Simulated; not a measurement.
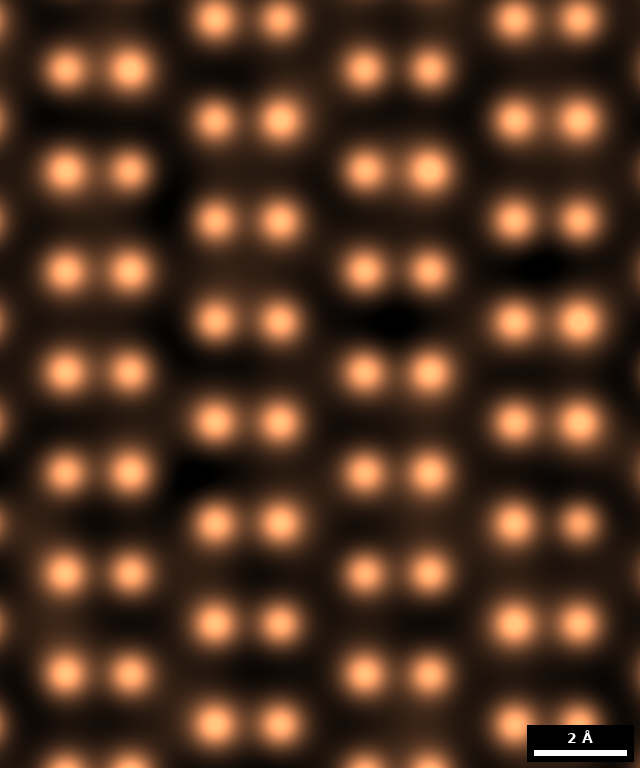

An image along [101] of one of the structures below (computed or model cells, partly hypothetical, each in its standard cell). Simulated as the projected potential of neutral atoms (B = 0.8 Å²) blurred by a 0.59 Å probe, the thin-sample limit of integrated differential phase contrast. The speckle of an amorphous layer was added.

A. Pt
Space group Pm-3m (No. 221). a = 2.678 Å, b = 2.678 Å, c = 2.678 Å, α = 90.00°, β = 90.00°, γ = 90.00°
```
atom  site  symmetry       x       y       z
  Pt    1a      m-3m  0.0000  0.0000  0.0000
```

B. Pt
Space group Im-3m (No. 229). a = 3.231 Å, b = 3.231 Å, c = 3.231 Å, α = 90.00°, β = 90.00°, γ = 90.00°
```
atom  site  symmetry       x       y       z
  Pt    2a      m-3m  0.0000  0.0000  0.0000
```

C. Pt
Space group Fm-3m (No. 225). a = 3.919 Å, b = 3.919 Å, c = 3.919 Å, α = 90.00°, β = 90.00°, γ = 90.00°
```tsv
atom	site	symmetry	x	y	z
Pt	4a	m-3m	0.0000	0.0000	0.0000
```

D. Pt
Space group Cmcm (No. 63). a = 2.727 Å, b = 6.547 Å, c = 3.742 Å, α = 90.00°, β = 90.00°, γ = 90.00°
```tsv
atom	site	symmetry	x	y	z
Pt	4c	m2m	0.5000	0.1411	0.2500
```

> Which of them gives this image?

D, Pt. Along [101] the projected cells are A 1.89 × 2.68 Å, 90°; B 1.62 × 2.28 Å, 90°; C 2.40 × 2.40 Å, 109°; D 2.20 × 3.45 Å, 109°. The image repeats as D does.

Structure D: coordinates from a relaxation with DFT, PBE, plane waves (420 eV) with PAW, scalar-relativistic; the starting structure was generated, so it need not be a known form of this composition.

Time and hardware: 4 timed runs behind this needed 1.1 s to 5.3 min of wall time each, on 1 to 4 threads of various AMD EPYC and Intel Xeon processors (where recorded). Of these: PBE relaxation, 5.3 min on one thread. Launch command of the longest: `dft run input.yaml --threads 1 --pin off --max-ram 3584MiB --backend cpu --events-out ev --progress --plain --runs-dir out`. Some hosts were shared with other jobs. The program was a development build.
